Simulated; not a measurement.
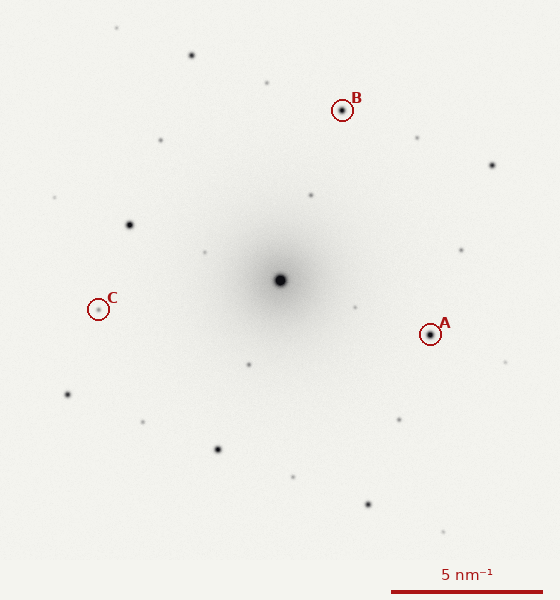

Computed electron diffraction pattern, 200 kV, single scattering only, B = 1 Å². The zone axis points towards the electron source and the pattern is seen from the source side.

Crystal: Al3Ni5, space group Cmmm (No. 65), a = 6.671 Å, b = 7.474 Å, c = 3.765 Å. Structure: coordinates from a relaxation with the program, DFT PBE, scalar-relativistic, plane waves, PAW.

Spot A is indexed 0 0 -2 and spot B -4 0 0.

**Give hkl for C.**

C = −A − (1/2)B = 2 0 2 (d = 1.639 Å).

**Which zone axis is this?**

The cross product of A and B is parallel to [010]; every spot obeys hu + kv + lw = 0.

Time and hardware: the PBE cell relaxation behind this (8 atoms in its input) took 58 s (wall time) on 4 threads (processor not recorded). The program was a development build.
